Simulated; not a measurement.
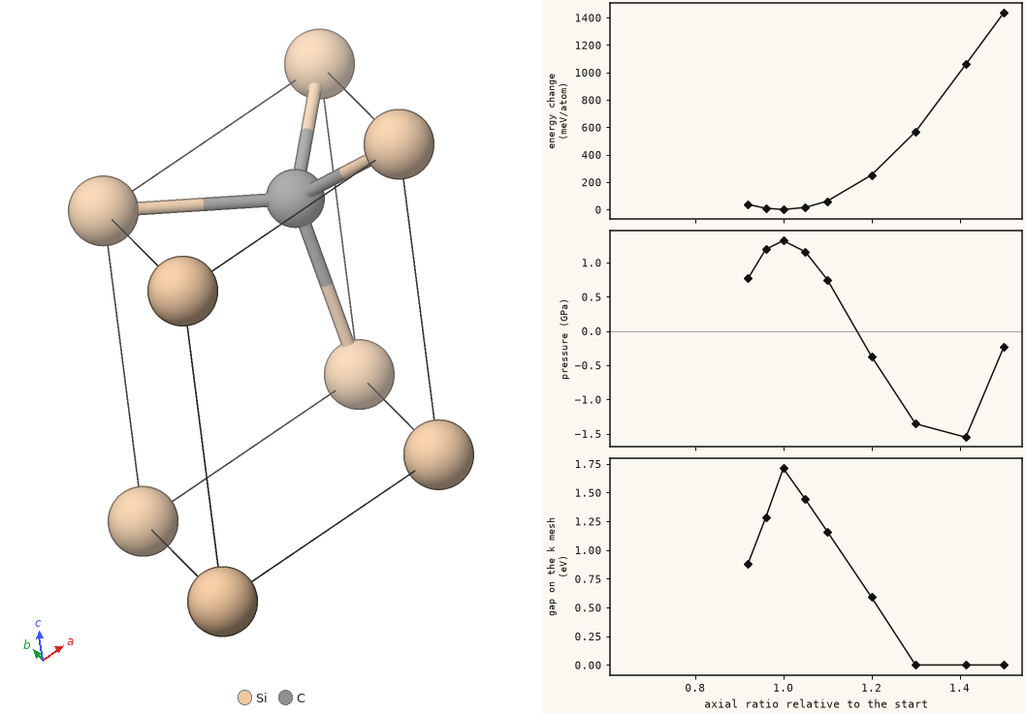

Plotted: energy change, pressure and gap on the k mesh against relative axial ratio for SiC, space group F-43m (No. 216). The cell is drawn beside the plot.

Structure:
```xyz
2
Lattice="0.0000 2.1740 2.1740 2.1740 0.0000 2.1740 2.1740 2.1740 0.0000" Properties=species:S:1:pos:R:3 pbc="T T T"
Si    0.0000    0.0000    0.0000
C     3.2610    3.2610    3.2610
```

Computed with an electronic-structure code: deformation of a crystal at fixed volume, lengths along the axis scaled against those across it, fractional coordinates fixed, by plane-wave density functional theory with PAW datasets, free energies less that of the undisturbed cell, pressure positive in compression; scalar-relativistic. Level: r2SCAN, no spin polarisation.

wave cutoff 500 eV; k mesh 12×12×12; occupations Gaussian; smearing width 0.05 eV; k shift (0, 0, 0) (mesh steps); start as given; path tetragonal; axis direction (0, 0, 1) (Cartesian unit vector).

The points at relative axial ratio 0.650, 0.707, 0.780 and 0.850 are left out of the plot. What values does the calculation give there?

| axial ratio relative to the start | energy change (meV/atom) | pressure (GPa) | gap on the k mesh (eV) |
| --- | --- | --- | --- |
| 0.650 | 687 | −11.5 | 0.000 |
| 0.707 | 479 | −7.9 | 0.000 |
| 0.780 | 269 | −3.8 | 0.000 |
| 0.850 | 127 | −0.9 | 0.268 |

Note: gap closes along the scan on a mesh chosen for the insulator; reference crystal is not relaxed.

Run times: 13 of the runs behind this (r2SCAN single point; inputs of 2 atoms) needed 1.6 to 9.2 s of wall time each (median 6.3 s), on one thread of Arm Neoverse V1 or Intel Xeon 6975P-C (Granite Rapids). Launch command: `dft run input.yaml --threads 1 --pin off --max-ram 2560MiB --backend cpu --events-out ev --progress --plain --runs-dir out`. The hosts were shared, and the program was a development build.
